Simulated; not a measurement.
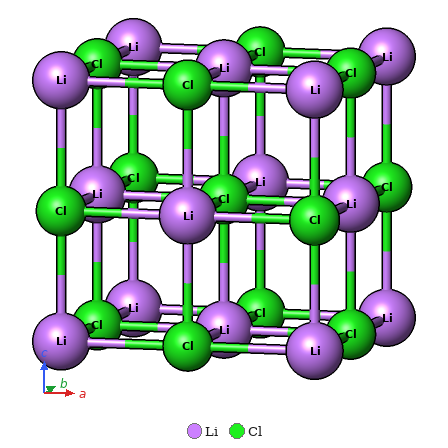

System: LiCl, space group Fm-3m (No. 225). The picture shows the conventional cell.

Structure:
```
Li Cl
1.0
     0.00000    2.48988    2.48988
     2.48988    0.00000    2.48988
     2.48988    2.48988    0.00000
Li Cl
1 1
Direct
  0.00000 0.00000 0.00000
  0.50000 0.50000 0.50000
```

Computed with an electronic-structure code: optical phonons of an insulator on the approach to the zone centre along x, y and z with the field of polar modes, imaginary frequencies are negative; plane waves with PAW datasets. Level: PBE, no spin polarisation.

wave cutoff 420 eV; k mesh 8×8×8; occupations fixed; pressure 4 GPa.

What does the calculation give for the polar optical modes, transverse and longitudinal, approaching the zone centre along x?

The transverse (TO, twofold) lines lie at 236.9 and the longitudinal (LO) ones at 421.7 cm⁻¹, the same along x, y and z by the cubic symmetry.

| at | frequency (cm⁻¹) | degeneracy | dipole strength ((D/Å)²/amu) |
| --- | --- | --- | --- |
| x | 236.9 | 2 | 10.9 |
| x | 421.7 | 1 | 5.43 |

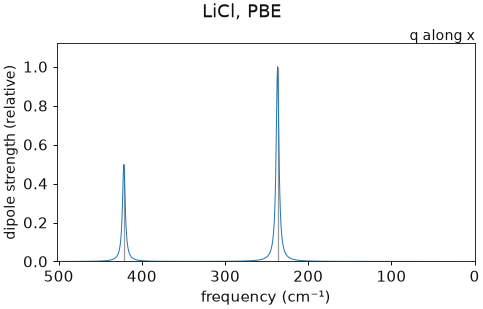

Lines are broadened by Lorentzians of 4 cm⁻¹ full width; the spectrum is scaled to its strongest line.

Run time: the PBE phonon run behind this took 6.2 s of wall time on one thread of Arm Neoverse V2, with a peak memory of 0.34 GiB. Command: `dft run input.yaml --threads 1 --pin off --max-ram 1228MiB --backend cpu --events-out ev --progress --plain --runs-dir out`. The host was shared, so the time is rough. The program was a development build.
